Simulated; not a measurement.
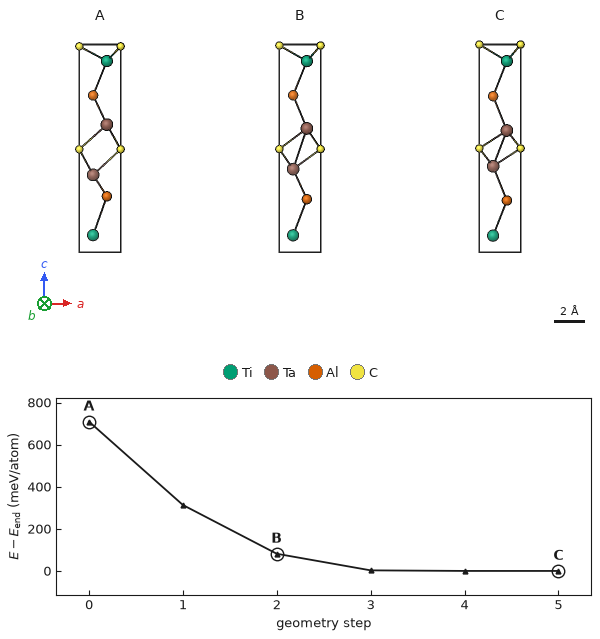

Frames of a relaxation of solid TaTiAlC (set up in P3m1), marked on the history of the run. The picture is a ball-and-stick view of the cell of the calculation, seen along the b axis.

Case: strained and moved within a subgroup, then relaxed.

These are results of an electronic-structure code, DFT PBE, scalar-relativistic, plane waves, PAW, not measurements.

Input file:
```yaml
crystal:
  lattice:
    - [3.2432589125, 0.0, 0.0]
    - [-1.6216294563, 2.8087446093, 0.0]
    - [0.0, 0.0, 14.119822039]
  atoms:
    - { symbol: Ti, position: [0.6666666667, 0.3333333333, 0.9204631823] }
    - { symbol: Ti, position: [0.3333333333, 0.6666666667, 0.082242976] }
    - { symbol: Ta, position: [0.3333333333, 0.6666666667, 0.3723945304] }
    - { symbol: Ta, position: [0.6666666667, 0.3333333333, 0.6143615878] }
    - { symbol: Al, position: [0.3333333333, 0.6666666667, 0.7549472799] }
    - { symbol: Al, position: [0.6666666667, 0.3333333333, 0.2689890269] }
    - { symbol: C, position: [0.0, 0.0, 0.4954986347] }
    - { symbol: C, position: [0.0, 0.0, -0.0088972181] }
basis:
  ecutwfc: 420
kpoints:
  mp_grid: { grid: [12, 12, 4] }
hamiltonian:
  xc: pbe
scf:
  occupations: { method: gaussian, width: 0.1 }
output:
  forces: true
  stress: true
  eigenvalues: true
relax:
  adjacent_minimum: "off"
  f_tol: 0.02
  max_steps: 40
```

Run as
```bash
dft run input.yaml --threads 1 --pin off --max-ram 2560MiB --backend cpu --events-out ev --progress --plain --runs-dir out
```

Describe the path.

Answer. The largest move is that of Ta3, 0.59 Å along +c. Largest moves by element: Ta 0.59 Å, Al 0.28 Å, C 0.13 Å, Ti 0.03 Å. The lattice vectors keep their values. Near-neighbour distances that change, for instance: Ta3–Ta4 3.896 → 3.064 Å, Ta3–Al6 2.374 → 2.992 Å, Ta3–C7 2.555 → 2.231 Å, Ta4–C7 2.515 → 2.231 Å. New bonds form: Ta3–Ta4 (3.90 → 3.06 Å). Bond angles that change, for instance: Ta3–Al6–Ta3 86.1° → 65.6°, Al6–Ta3–Al6 86.1° → 65.6°, C7–Ta3–C7 78.8° → 93.3°. The space group (tolerance 0.01 Å) goes from P3m1 (No. 156) to P-3m1 (No. 164). After 5 geometry steps the energy has fallen by 709 meV per atom. Largest force component: 11 eV/Å at the start, 0.0069 eV/Å at the end. From step 0 to 2: Ta3 moves most (0.39 Å), energy −628 meV per atom. From step 2 to 5: Ta3 moves most (0.20 Å), energy −81.6 meV per atom.

| step | E − E(0), meV/atom | largest force component, eV/Å |
| --- | --- | --- |
| 0 | 0.00 | 11.3218 |
| 1 | -395.97 | 7.3227 |
| 2 | -627.64 | 3.7338 |
| 3 | -706.45 | 0.4213 |
| 4 | -709.18 | 0.0463 |
| 5 | -709.24 | 0.0069 |

The PBE relaxation behind this (8 atoms in its input) needed 6.2 min (wall time) on one thread of Intel Xeon at 2.5 GHz (Skylake/Cascade Lake), with a peak memory of 0.59 GiB. The host was shared with other jobs. The program was a development build.
